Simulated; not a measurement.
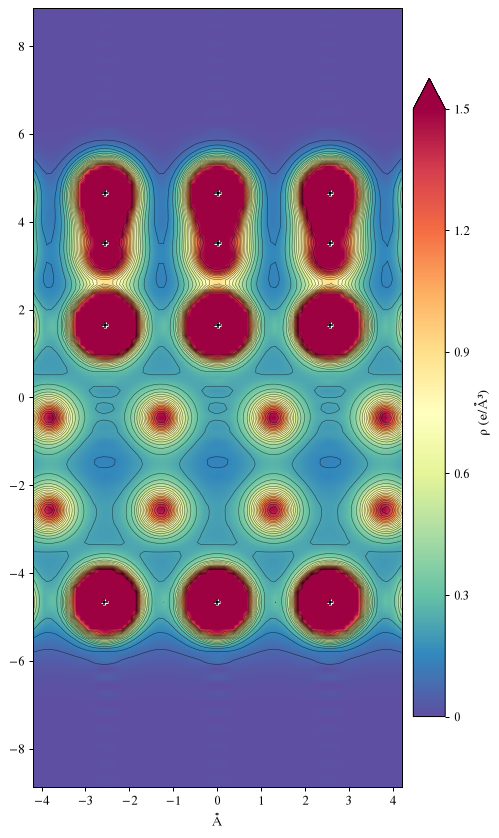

The valence pseudo-density on a plane through atoms (crosses mark nuclei in the plane).

The calculation used DFT PBE, scalar-relativistic, plane waves, PAW.

Candidates:
A. Zn₁₁Ge₉P₂₀ (cell charge −2, with a compensating background) (cell with a defect), a = 10.25 Å, b = 10.25 Å, c = 10.25 Å, α = 106.25°, β = 106.25°, γ = 116.12°. 
B. Cu₈CO (slab), a = 5.13 Å, b = 2.57 Å, c = 26.44 Å, α = 90.00°, β = 90.00°, γ = 120.00°. Computed without spin polarisation.
C. CsPb₂Br₅, a = 8.61 Å, b = 8.61 Å, c = 16.07 Å, α = 90.00°, β = 90.00°, γ = 90.00°. Space group I4/mcm; a cell that goes back to a database of computed crystals (as listed there, or changed since), not necessarily the ambient phase.

Which candidate gave the map?

Answer. Candidate B: Cu₈CO on the (100) plane of the calculation cell, a cut from vacuum to vacuum, which holds Cu, C and O. C–O (1.15 Å): ρ is about 3.9 e/Å³ halfway. Cu–C (1.86 Å): ρ at the midpoint is about 0.9 e/Å³.

Wall time of the runs: PBE cell relaxation (16 atoms), 34 s on 8 threads; PBE relaxation (2 runs, 10 to 40 atoms), 59 s to 11 min each on 2 to 8 threads. They ran on various AMD EPYC and Intel Xeon processors. Each time covers all that its run computed. The hosts were shared with other jobs. The program was a development build.
